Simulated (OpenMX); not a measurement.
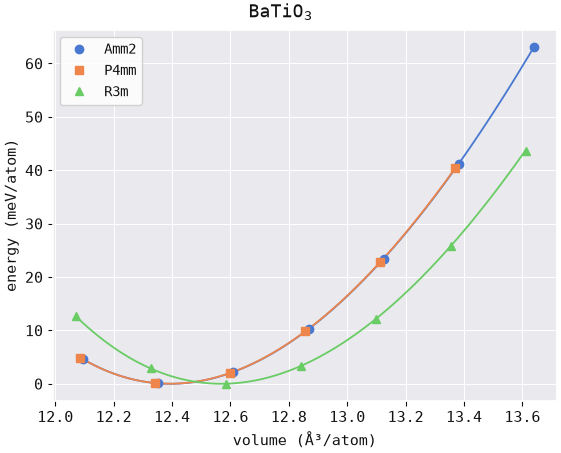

The figure shows the energy against volume, with one curve for each structure, for BaTiO₃. Each energy curve has its own zero, so the curves don't rank the structures.

How it was computed, with OpenMX 3.8.5: DFT in numerical atomic orbitals with pseudopotentials, no spin polarisation; energies at scaled volumes of the given cell, shape and fractions fixed, counted from the fit's minimum, third-order Birch-Murnaghan fit. Level: LDA.

| setting | value |
| --- | --- |
| k mesh | 7×7×7 |
| occupations | Fermi–Dirac |
| smearing width | 0.05 eV |
| potentials | OpenMX 2013 LDA set |

Give the values behind the plot as a table.

Amm2:
```
volume (Å³/atom)  energy (meV/atom)
           12.10               4.60
           12.35               0.10
           12.61               2.21
           12.87              10.21
           13.12              23.44
           13.38              41.23
           13.64              63.05
```

P4mm:
```
volume (Å³/atom)  energy (meV/atom)
           12.08               4.89
           12.34               0.13
           12.60               2.02
           12.86               9.82
           13.11              22.83
           13.37              40.46
```

R3m:
```
volume (Å³/atom)  energy (meV/atom)
           12.07              12.69
           12.33               2.89
           12.58               0.00
           12.84               3.31
           13.10              12.08
           13.35              25.73
           13.61              43.68
```

Caveats: the atomic fractions, and in a volume scan the shape, are frozen while scaling, which makes layered, chain and framework solids too stiff.

Cost: 20 of the runs behind this (LDA single point; inputs of 5 atoms) took 5 to 13 min of wall time each (median 7.7 min), on one thread of various AMD EPYC, Arm Neoverse and Intel Xeon processors. Launch command: `openmx BaTiO3.dat -nt 1 > BaTiO3.std`. The hosts were shared with other jobs, which can slow a run.
